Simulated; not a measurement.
## Single-point calculation of Zr$_{4}$NO$_{8}$ (part 1 of 2)

Zr$_{4}$NO$_{8}$ (slab, 26 atoms in the cell), computed with DFT PBE+D3(BJ), scalar-relativistic, plane waves, PAW, no spin polarisation.

The structure derives from an entry of the Crystallography Open Database. It belongs to a series of runs on one base structure; here: the whole at its places in the relaxed adsorbed structure. Figures and captions count atoms from 1; the log counts them from 0 in places.

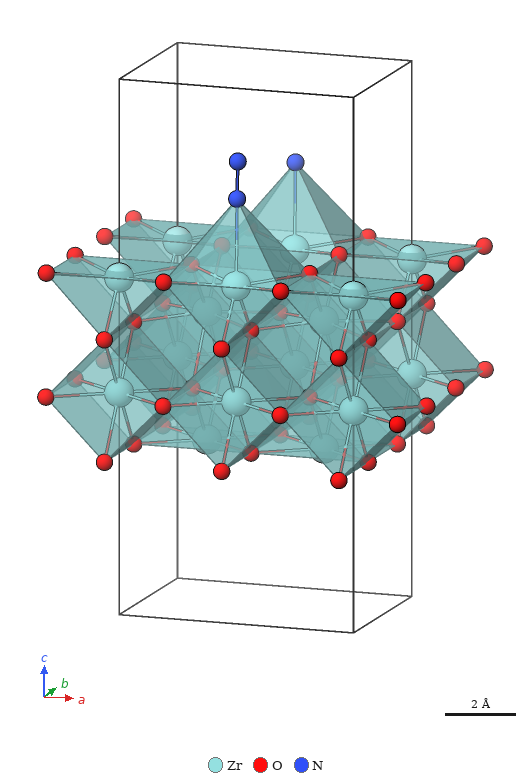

*The input geometry (polyhedral view of the cell of the calculation, with the vacuum cut short, seen slightly off an axis; polyhedra are completed across the faces of the cell). An atom can appear more than once, as a periodic image.*

**Input file**
```yaml
crystal:
  lattice:
    - [7.194902516, 0.0, 0.0]
    - [0.0, 5.087564359, 0.0]
    - [0.0, 0.0, 23.396176887]
  atoms:
    - { symbol: Zr, position: [0.25, 0.5, 0.3419362077] }
    - { symbol: Zr, position: [0.75, 0.5, 0.3419362077] }
    - { symbol: O, position: [0.5, 0.75, 0.3419362077] }
    - { symbol: O, position: [0.0, 0.75, 0.3419362077] }
    - { symbol: O, position: [0.5, 0.25, 0.3419362077] }
    - { symbol: O, position: [0.0, 0.25, 0.3419362077] }
    - { symbol: Zr, position: [0.5, 0.0, 0.4188173853] }
    - { symbol: Zr, position: [0.0, 0.0, 0.4188173853] }
    - { symbol: O, position: [0.75, 0.25, 0.4188173853] }
    - { symbol: O, position: [0.25, 0.25, 0.4188173853] }
    - { symbol: O, position: [0.75, 0.75, 0.4188173853] }
    - { symbol: O, position: [0.25, 0.75, 0.4188173853] }
    - { symbol: Zr, position: [0.7495109772, 0.5000844848, 0.5042713827] }
    - { symbol: Zr, position: [0.2504928487, 0.5000990635, 0.50427124] }
    - { symbol: O, position: [1.60152e-05, 0.7479852456, 0.4973488072] }
    - { symbol: O, position: [0.4999911358, 0.7468792387, 0.4973473485] }
    - { symbol: O, position: [-1.1729e-06, 0.2524263908, 0.4969436072] }
    - { symbol: O, position: [0.5000012971, 0.2517267444, 0.497704254] }
    - { symbol: Zr, position: [1.06057e-05, 0.0016042562, 0.5645717031] }
    - { symbol: Zr, position: [0.4999985012, -0.0013652442, 0.5654717497] }
    - { symbol: O, position: [0.2476903507, 0.2424581763, 0.57568076] }
    - { symbol: O, position: [0.7523083544, 0.2424469293, 0.5756965235] }
    - { symbol: O, position: [0.2500621571, 0.7587340086, 0.575688769] }
    - { symbol: O, position: [0.7499464995, 0.7587321408, 0.5756924278] }
    - { symbol: "N", position: [0.4992570653, 0.0281551535, 0.7221062442] }
    - { symbol: "N", position: [0.4996915148, 0.0154286218, 0.6751153212] }
basis:
  ecutwfc: 420
kpoints:
  mp_grid: { grid: [2, 3, 1] }
hamiltonian:
  xc: pbe
  dispersion: d3bj
scf:
  occupations: { method: gaussian, width: 0.05 }
output:
  forces: true
  eigenvalues: true
  write_density: true
  volumetric_format: npy
efield:
  axis: 3
  dipole_correction: true
  ramp_width: 0.04
```

Machine: 4 threads of AMD EPYC (Zen 5), 32 GiB of memory available, shared host.

Run as:
```bash
dft run input.yaml --threads 4 --pin off --max-ram 10240MiB --backend cpu --events-out ev --progress --plain --runs-dir out
```

**What the program printed**
```
Engine: dft, x86_64-unknown-linux-gnu
Pseudopotentials: kind: paw
Pseudopotential: Zr, paw, valence charge 12, recommended cutoff 420 eV (normal), Zr.paw
Pseudopotential: O, paw, valence charge 6, recommended cutoff 420 eV (normal), O.paw
Pseudopotential: N, paw, valence charge 5, recommended cutoff 420 eV (normal), N.paw
Functional definition: PBE
  parameter kappa = 0.804
  parameter beta = 0.06672455060314922
  exchange = pbe_x(kappa = kappa, mu = beta*pi^2/3)
  correlation = pbe_c(beta = beta)
Crystal: 26 atoms, lattice volume = 856.406 Å³
Basis set: ecut = 420 eV, 16679 PW (Γ), exchange–correlation on 100×72×320 points (8 copies of the dense FFT grid, shifted against one another)
Bands: 127, of which v1, the nominal top of the filled ones, is band 101 counted from 1 (100 counted from 0)
Symmetry: 1 space group operations
Space group: P1 (ITA 1), of the structure as read, at distance tolerance 9.5e-5 Å
k-points: 4 of 6 (time reversal used)
Non-local potential: Zr, projectors of the file, l = 0: 3, l = 1: 2, l = 2: 2, l = 3: 2
Non-local potential: O, projectors of the file, l = 0: 2, l = 1: 2, l = 2: 1
Non-local potential: N, projectors of the file, l = 0: 2, l = 1: 2, l = 2: 1
PAW form: soft (Blöchl's): semilocal exchange-correlation on the pseudo side does not see the compensation charge
PAW one-centre angular grid: Zr, 590 points (default); XC on 64 Gauss nodes
PAW one-centre angular grid: O, 110 points (default); XC on 64 Gauss nodes
PAW one-centre angular grid: N, 110 points (default); XC on 64 Gauss nodes
Initial density: superposition of atomic densities (neutral atoms: chi_scale 0, normalization atom), corrected by the library's trained network
Initial wavefunctions: pseudopotential atomic-orbital guess
Functional: x = pbe(κ = 0.804, μ = 0.2195149727645171), c = pbe(β = 0.06672455060314922)
SCF iter   1: F=—  HF=-43356.466878 eV  |F-HF|=—  |Δ(HF+E_count)|=         —  Δρ=5.18e-3  dr2=6.73e-1  ethr=1.77e-3  p=-0.492 e·Å  D=-1.04e-1 V/Å  ΔV_dip=2.43 eV  dr2_dipole=2.44e-1  V_vac-E_F(+/−)=4.99/2.56 eV  ⟨swp⟩=7.5  Hψ=2444  notcnv=0  defer=5
efield: sawtooth ramp at fractional position 0.0120 (placed from the atoms, in the widest stretch of the axis that holds none; the zero of the levels goes with the place), width 0.0400; the density the first Hamiltonian is built on has a dipole p = -0.492 e·Å; the dipole correction subtracts the counter field D = -1.04e-1 V/Å, which shifts the + side's vacuum level by +2.43 eV against the − side's; the planar-averaged density in the ramp window peaks in size at 1.7e-5 e/Å³
preconditioner: auto → Resta (q_TF=auto, 2.145 Å⁻¹)  ε∞=2.2  [insulator: Δε(μ)=1.866 eV  Ē_g=15.683 eV  σ=0.050 eV  W_gap=1.00  n_scr=136 (ndim 8)  ℏωp=17.3 eV  f_vac=0.608  D(μ)=0.00/eV (n_scr^D=0)  ε∞_Penn≈2.2  vacuum switching on, ρ_ref=1.8e-2 e/Å³]
SCF iter   2: F=—  HF=-43356.236804 eV  |F-HF|=—  |Δ(HF+E_count)|=   2.30e-1  Δρ=4.01e-3  dr2=1.92e-1  ethr=3.33e-4  p=-0.059 e·Å  D=-1.24e-2 V/Å  ΔV_dip=0.29 eV  dr2_dipole=6.96e-3  V_vac-E_F(+/−)=3.16/2.87 eV  ⟨swp⟩=3.0  Hψ=884  notcnv=0  defer=77
SCF iter   3: F=—  HF=-43356.200716 eV  |F-HF|=—  |Δ(HF+E_count)|=   3.61e-2  Δρ=1.85e-3  dr2=3.42e-2  ethr=9.51e-5  p=-0.091 e·Å  D=-1.91e-2 V/Å  ΔV_dip=0.45 eV  dr2_dipole=6.19e-3  V_vac-E_F(+/−)=3.33/2.88 eV  ⟨swp⟩=2.0  Hψ=887  notcnv=0  defer=81
SCF iter   4: F=—  HF=-43356.193429 eV  |F-HF|=—  |Δ(HF+E_count)|=   7.29e-3  Δρ=9.25e-4  dr2=8.58e-3  ethr=1.69e-5  p=-0.040 e·Å  D=-8.48e-3 V/Å  ΔV_dip=0.20 eV  dr2_dipole=6.67e-4  V_vac-E_F(+/−)=3.18/2.99 eV  ⟨swp⟩=2.0  Hψ=793  notcnv=0  defer=81
SCF iter   5: F=—  HF=-43356.191589 eV  |F-HF|=—  |Δ(HF+E_count)|=   1.84e-3  Δρ=3.38e-4  dr2=8.32e-4  ethr=4.25e-6  p=-0.010 e·Å  D=-2.17e-3 V/Å  ΔV_dip=0.05 eV  dr2_dipole=1.31e-5  V_vac-E_F(+/−)=3.13/3.08 eV  ⟨swp⟩=2.0  Hψ=744  notcnv=0  defer=81
SCF iter   6: F=—  HF=-43356.191590 eV  |F-HF|=—  |Δ(HF+E_count)|=   1.60e-6  Δρ=1.28e-4  dr2=1.26e-4  ethr=4.12e-7  p=-0.003 e·Å  D=-6.12e-4 V/Å  ΔV_dip=0.01 eV  dr2_dipole=2.98e-6  V_vac-E_F(+/−)=3.12/3.11 eV  ⟨swp⟩=2.0  Hψ=816  notcnv=0  defer=81
SCF iter   7: F=—  HF=-43356.191602 eV  |F-HF|=—  |Δ(HF+E_count)|=   1.13e-5  Δρ=5.24e-5  dr2=1.65e-5  ethr=6.25e-8  p=-0.004 e·Å  D=-7.46e-4 V/Å  ΔV_dip=0.02 eV  dr2_dipole=5.02e-7  V_vac-E_F(+/−)=3.12/3.11 eV  ⟨swp⟩=2.0  Hψ=703  notcnv=0  defer=81
SCF iter   8: F=—  HF=-43356.190468 eV  |F-HF|=—  |Δ(HF+E_count)|=   1.13e-3  Δρ=2.06e-5  dr2=2.49e-6  ethr=8.17e-9  p=-0.003 e·Å  D=-6.91e-4 V/Å  ΔV_dip=0.02 eV  dr2_dipole=5.50e-8  V_vac-E_F(+/−)=3.12/3.11 eV  ⟨swp⟩=2.2  Hψ=813  notcnv=0  defer=81
SCF iter   9: F=—  HF=-43356.190469 eV  |F-HF|=—  |Δ(HF+E_count)|=   1.14e-6  Δρ=6.56e-6  dr2=2.31e-7  ethr=1.23e-9  p=-0.004 e·Å  D=-7.44e-4 V/Å  ΔV_dip=0.02 eV  dr2_dipole=6.50e-10  V_vac-E_F(+/−)=3.13/3.11 eV  ⟨swp⟩=2.0  Hψ=703  notcnv=0  defer=81
SCF iter  10: F=-43356.190469 eV  HF=-43356.190469 eV  |F-HF|=6.53e-9  |Δ(HF+E_count)|=   1.80e-7  Δρ=2.89e-6  dr2=6.03e-8  ethr=4.95e-11  p=-0.004 e·Å  D=-7.54e-4 V/Å  ΔV_dip=0.02 eV  dr2_dipole=1.54e-9  V_vac-E_F(+/−)=3.13/3.11 eV  ⟨swp⟩=19.5  Hψ=2835  notcnv=0
SCF 1 converged in 10 iterations: F = -43356.190469 eV  dr2 = 6.03e-8
  greatest PAW one-centre occupation: 0.995 electrons in one spin orbital (limit 2), on the Zr atom at site 18 (counted from 0), in its partial waves of l = 0
```

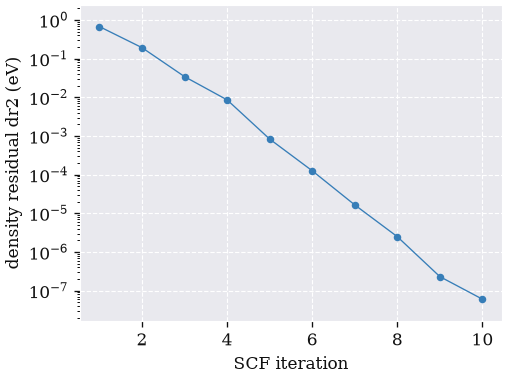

*Convergence of the self-consistent field: density residual dr2 against the SCF iteration.*

The residual falls at every step.

```
SCF converged after 10 iterations
Free energy (F): -43356.190469 eV
Harris-Foulkes:  -43356.190469 eV  (|F-HF|=6.53e-9)
Internal energy: -43356.190469 eV  (E = F + TS)
E sigma→0 (E₀):  -43356.190469 eV
Fermi energy:    2.231162 eV
Dipole field:    D = -0.000729 V/Å  (p = -0.003449 e·Å, saw-weighted, corrected)
Work function:   Φ+ = 3.1256 eV   Φ− = 3.1086 eV
Levels:          The Fermi level and band energies are counted from a zero that moves with the ramp; work functions are not
--- Per-component energies (eV) ---
  E_band       = -2763.875666
  E_kinetic    = 5721.047261
  E_local      = -182650.010625  (includes V_loc(G=0)·N_el)
  E_nonlocal   = 1469.060441
  E_hartree    = 88562.737166
  E_xc         = -2600.233369
  E_vxc        = -3193.693792  (∫ρ·V_xc dr)
  E_paw        = -26403.130640  (= ΣΔE_a)
  E_vpaw       = -1235.619209  (= ΣTr[D̂ρ^β])
  E_aug_tail   = 0.039831  (compensation charges beyond the density's cutoff)
  E_efield     = 0.000001  (sawtooth field / dipole correction)
  E_vefield    = -0.214008  (∫n·V_field dr)
  E_ewald      = 72548.842824
  E_disp       = -4.543359  (pairwise vdW)
  E_smearing   = -0.000000  (= −TS)
  E_closure    = -0.000000  (closes the sum)
  Σ components = -43356.190469   (vs F -43356.190469, Δ=0.00e0)
--- Forces (eV/Å), atoms counted from 1 ---
  atom   1  Zr    -0.00552187     0.00065411     4.37250366
  atom   2  Zr     0.00552881     0.00059500     4.37234320
  atom   3  O      0.00007630    -0.86735824    -0.91622562
  atom   4  O     -0.00005981    -0.87794954    -0.93201260
  atom   5  O      0.00003913     0.86920169    -0.92200610
  atom   6  O     -0.00003222     0.87152417    -0.92229593
  atom   7  Zr    -0.00022361     0.00156414    -2.99072784
  atom   8  Zr     0.00023445    -0.00813384    -3.06734340
  atom   9  O     -0.03529060     0.40587326     0.25184691
  atom  10  O      0.03532017     0.40578175     0.25183159
  atom  11  O      0.00361445    -0.40013443     0.25118268
  atom  12  O     -0.00343721    -0.40003810     0.25020839
  atom  13  Zr     0.00214135    -0.00059200    -0.00104744
  atom  14  Zr    -0.00216746    -0.00091734    -0.00380838
  atom  15  O     -0.00129500     0.00130390    -0.00103585
  atom  16  O      0.00109538     0.00260861     0.00530375
  atom  17  O     -0.00081398     0.00066358     0.00038812
  atom  18  O      0.00090881    -0.00112311     0.00257672
  atom  19  Zr    -0.00194730    -0.00369438    -0.00187596
  atom  20  Zr     0.00216064     0.00261995    -0.00268474
  atom  21  O      0.00644923    -0.00153440     0.00338246
  atom  22  O     -0.00627320    -0.00065963    -0.00007634
  atom  23  O      0.00005747     0.00048207     0.00198325
  atom  24  O     -0.00046743    -0.00021960    -0.00091529
  atom  25  N      0.00069034    -0.00283099    -0.03660315
  atom  26  N     -0.00078663     0.00233195     0.03491865
  max |Σ_I F_I| component: 1.89e-4 eV/Å
--- Band table (eV) ---
  k-point 0: bands = ["-47.6716", "-47.6429", "-47.6313", "-47.6164", "-47.5904", "-47.5865", "-47.1996", "-47.1831", "-26.3024", "-26.2002", "-26.0940", "-25.9716", "-25.8776", "-25.8605", "-25.8258", "-25.8004", "-25.7426", "-25.7342", "-25.7178", "-25.6490", "-25.6299", "-25.5831", "-25.5472", "-25.5445", "-25.4313", "-25.4075", "-25.3544", "-25.2900", "-25.2544", "-25.2502", "-25.2350", "-25.1098", "-23.3403", "-17.3936", "-16.6971", "-16.4382", "-16.2562", "-16.2286", "-15.9840", "-15.6411", "-15.5759", "-15.4006", "-15.2999", "-15.2152", "-15.1325", "-14.9005", "-14.7644", "-14.6743", "-14.2334", "-9.0901", "-6.7565", "-6.7383", "-5.8116", "-5.1761", "-4.9107", "-4.6627", "-4.5248", "-4.1686", "-4.0917", "-3.9208", "-3.7261", "-3.2407", "-3.1715", "-3.1490", "-3.0895", "-2.9780", "-2.8625", "-2.8038", "-2.7683", "-2.7048", "-2.2830", "-2.0409", "-2.0292", "-2.0132", "-1.9640", "-1.8134", "-1.7734", "-1.4856", "-1.4375", "-1.2431", "-1.2286", "-1.1961", "-1.1110", "-1.0914", "-0.8255", "-0.7055", "-0.6923", "-0.5308", "-0.5255", "-0.5069", "-0.4418", "-0.3609", "0.0669", "0.1510", "0.2155", "0.5540", "0.6173", "0.6202", "0.9873", "1.3861", "1.7766", "2.7489", "2.7927", "3.5091", "3.9926", "3.9956", "4.1056", "4.1603", "4.3975", "4.5313", "4.5398", "4.6368", "4.6474", "4.7494", "4.8368", "4.9203", "5.0356", "5.1703", "5.2753", "5.3456", "5.3565", "5.3862", "5.4474", "5.6511", "5.6752", "5.7371", "6.1422"]
```

The PBE+D3(BJ) single point behind this (26 atoms in its input) took 9.2 s of wall time on 4 threads of AMD EPYC 9R45 (Zen 5). The machine was shared with other jobs. The program was a development build.
